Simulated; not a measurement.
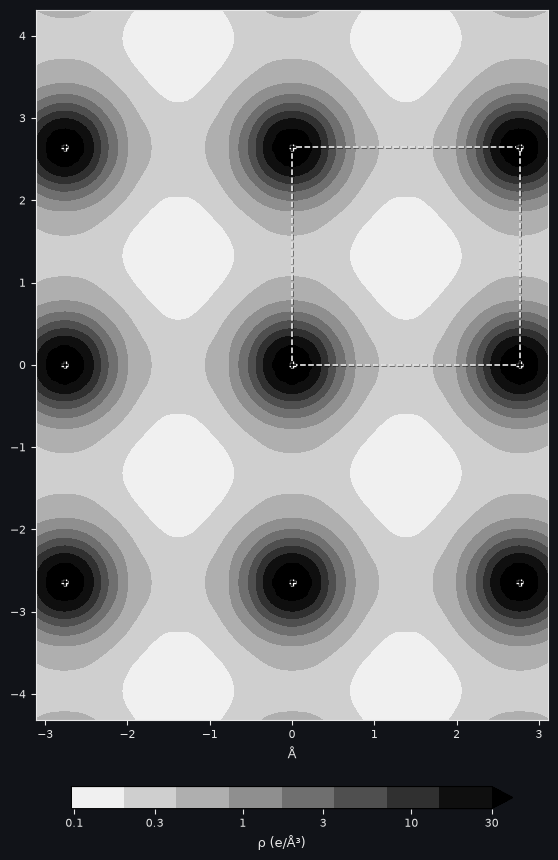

The valence charge density (pseudo) on a plane through atoms (crosses mark nuclei in the plane).

These are results of an electronic-structure code, DFT PBEsol, scalar-relativistic, plane waves, PAW, not measurements.

Candidates:
A. Ge, a = 2.77 Å, b = 5.04 Å, c = 2.64 Å, α = 90.00°, β = 90.00°, γ = 90.00°. Space group Pmmn; a cell that goes back to a database of computed crystals (as listed there, or changed since), not necessarily the ambient phase.
B. Au, a = 2.87 Å, b = 2.87 Å, c = 10.58 Å, α = 90.00°, β = 90.00°, γ = 120.00°. Space group P-3m1; not relaxed (largest force 0.5 eV/Å); computed pressure about −5 GPa in this cell.
C. Zr₃Si₂, a = 7.07 Å, b = 7.07 Å, c = 3.64 Å, α = 90.00°, β = 90.00°, γ = 90.00°. Space group P42₁2; a cell that goes back to a database of computed crystals (as listed there, or changed since), not necessarily the ambient phase; not relaxed (largest force 0.5 eV/Å).

### Which candidate gave the map?

Candidate A: Ge on the (010) plane of the conventional cell, which holds Ge. Ge–Ge (2.64 Å): the density is about 0.38 e/Å³ at the midpoint. Ge–Ge (2.77 Å): ρ at the midpoint is about 0.32 e/Å³.

Time and hardware: 3 timed runs behind this (PBEsol single point; inputs of 2 to 10 atoms) needed 32 to 52 s of wall time each, on 2 threads of Arm Neoverse N1 or Arm Neoverse V1. The hosts were shared, so the times are rough. The program was a development build.
